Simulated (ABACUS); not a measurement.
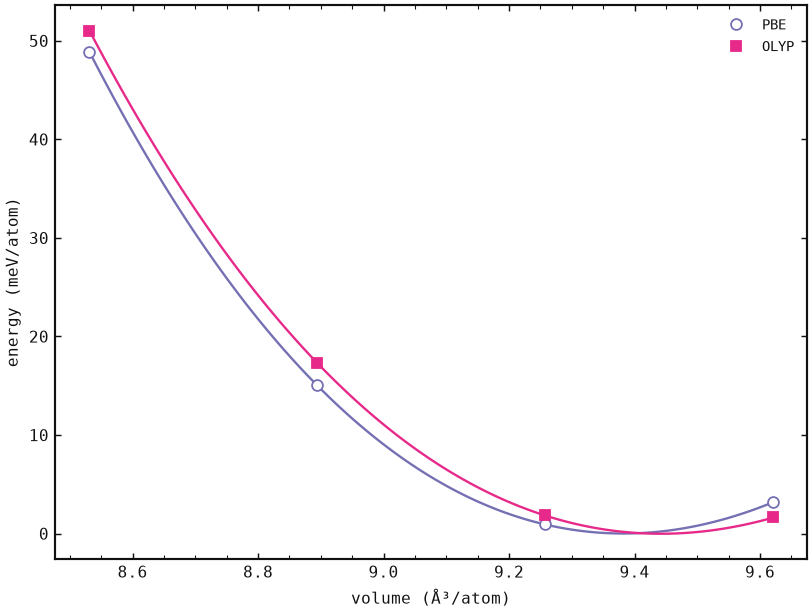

Plotted: energy against volume, with one curve for each functional, for NiO (space group Fm-3m).

Method: DFT in plane waves or numerical atomic orbitals with pseudopotentials, collinear spins; energies at scaled volumes of the given cell, shape and fractions fixed, counted from the fit's minimum, third-order Birch-Murnaghan fit (ABACUS 3.10.1). All runs: collinear spin.

k mesh 9×9×9; occupations Fermi–Dirac; smearing width 0.05 eV; wave cutoff 1333 eV; density cutoff 5333 eV.

Settings that differ: PBE: potentials PseudoDojo-NC-SR-0.4.1-PBE-standard; OLYP: potentials PseudoDojo-NC-SR-0.5-PBE-standard.

Tabulate the plotted points.

PBE:
```csv
volume (Å³/atom),energy (meV/atom)
8.5312,48.88
8.8942,15.03
9.2572,0.92
9.6203,3.16
```

OLYP:
```csv
volume (Å³/atom),energy (meV/atom)
8.5312,50.99
8.8942,17.30
9.2572,1.85
9.6203,1.64
```

Time and hardware: 8 of the runs behind this (ABACUS; inputs of 2 atoms) took 9.8 to 14 s of wall time each (median 12 s), on 4 MPI ranks of Intel Xeon 6975P-C (Granite Rapids) or Intel Xeon Platinum 8488C (Sapphire Rapids). The hosts were shared, so the times are rough.
